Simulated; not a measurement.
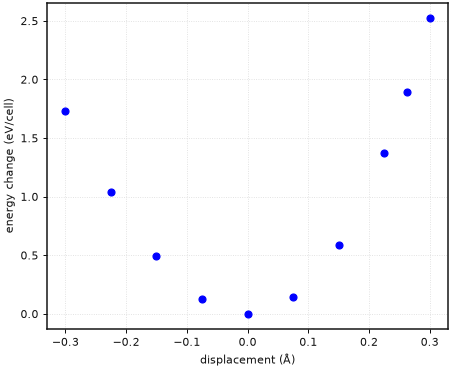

The picture above shows the energy change against displacement for BN, space group P6_3mc (No. 186).

The given structure:
```xyz
4
Lattice="2.5546 0.0000 0.0000 -1.2773 2.2123 0.0000 0.0000 0.0000 4.2245" Properties=species:S:1:pos:R:3 pbc="T T T"
B     1.2773    0.7374    4.2237
B     0.0000    1.4749    2.1114
N     1.2773    0.7374    2.6411
N     0.0000    1.4749    0.5289
```

Computed with an electronic-structure code: all atoms of one element of a crystal moved along a line, all else fixed, by plane-wave density functional theory with PAW datasets, free energies less that of the undisturbed cell, pressure positive in compression; scalar-relativistic. Level: PBE, no spin polarisation.

wave cutoff 420 eV; k mesh 12×12×6; occupations Gaussian; smearing width 0.05 eV; k shift (0, 0, 0) (mesh steps); start relaxed; moved element N; direction (0, −0.9411, −0.338) (Cartesian unit vector).

From this curve and the settings, what does the calculation give for the force along the direction (sum over moved atoms), pressure and gap on the k mesh at the same points?

The force along the direction (sum over moved atoms) falls from 10.0 eV/Å at displacement −0.3000 Å to −18.1 eV/Å at 0.3000 Å, and changes sign near 0.000 Å. The pressure goes from 20.2 GPa at displacement −0.3000 Å to 33.0 GPa at 0.3000 Å, not monotonically, with a low of 0.0 GPa at 0.0000 Å. The gap on the k mesh stays open and runs from 2.567 eV at displacement −0.3000 Å to 3.892 eV at 0.3000 Å, with its largest value, 5.227 eV, at 0.0000 Å.

```
displacement (Å)  force along the direction (sum over moved atoms) (eV/Å)  pressure (GPa)  gap on the k mesh (eV)
         -0.3000                                                     10.0            20.2                   2.567
         -0.2250                                                      8.4            11.8                   3.099
         -0.1500                                                      6.2             5.4                   3.791
         -0.0750                                                      3.4             1.3                   4.565
          0.0000                                                      0.0             0.0                   5.227
          0.0750                                                     -3.8             2.0                   5.152
          0.1500                                                     -8.1             7.7                   4.878
          0.2250                                                    -12.8            17.9                   4.545
          0.2625                                                    -15.4            24.8                   4.211
          0.3000                                                    -18.1            33.0                   3.892
```

Time and hardware: 10 of the runs behind this (PBE single point; inputs of 4 atoms) needed 1.5 to 10 s of wall time each (median 7.2 s), on 1 to 2 threads of Arm Neoverse V1 or Intel Xeon Platinum 8259CL (Skylake/Cascade Lake). Launch command of the longest: `dft run input.yaml --threads 1 --pin off --max-ram 2560MiB --backend cpu --events-out ev --progress --plain --runs-dir out`. The hosts were shared with other jobs. The program was a development build.
